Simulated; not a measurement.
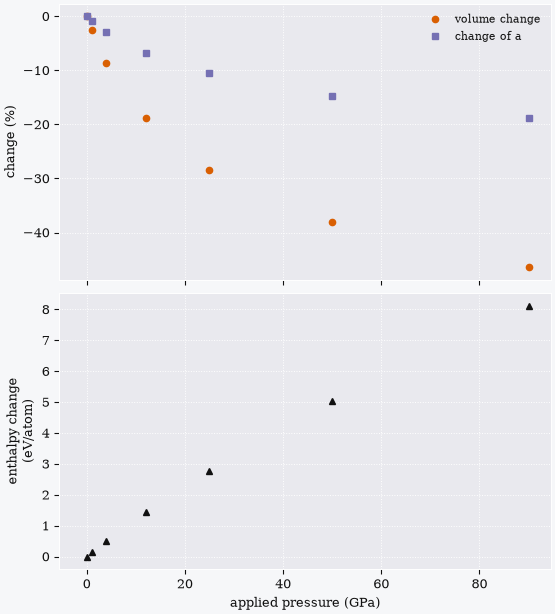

The picture above shows the volume change, change of a and enthalpy change against applied pressure for LiPb, space group Pm-3m (No. 221).

Cell as given: a = 3.515 Å, b = 3.515 Å, c = 3.515 Å, α = 89.92°, β = 89.92°, γ = 89.92°; 2 atoms.

Method: volume, enthalpy and cell of a crystal along a series of hydrostatic pressures at zero temperature, keeping its symmetry; changes are against the given cell; the k mesh follows the cell and the gap; plane waves with PAW datasets, Γ-centred k mesh; energies extrapolated to zero smearing. Level: PBEsol, no spin polarisation.

```json
{"setting": "wave cutoff", "value": "420 eV"}
{"setting": "occupations", "value": "Gaussian"}
{"setting": "k mesh at zero pressure", "value": "12×12×12"}
{"setting": "smearing width at zero pressure", "value": "0.1 eV"}
```

The change of b equals the change of a; the change of c equals the change of a.

The point at applied pressure −1 GPa is left out of the plot. What does the calculation give there?

| applied pressure (GPa) | volume change (%) | change of a (%) | enthalpy change (eV/atom) |
| --- | --- | --- | --- |
| −1 | 3.04 | 1.00 | −0.14 |

Caveats: far from the equilibrium volume; structure snapped to symmetry.

Run times: 8 timed runs behind this (inputs of 2 atoms) took 25 to 73 s of wall time each (median 43 s), on one thread of Arm Neoverse N1 or Arm Neoverse V1. Among them: PBEsol cell relaxation, 29 s. The hosts were shared, so the times are rough. The program was a development build.
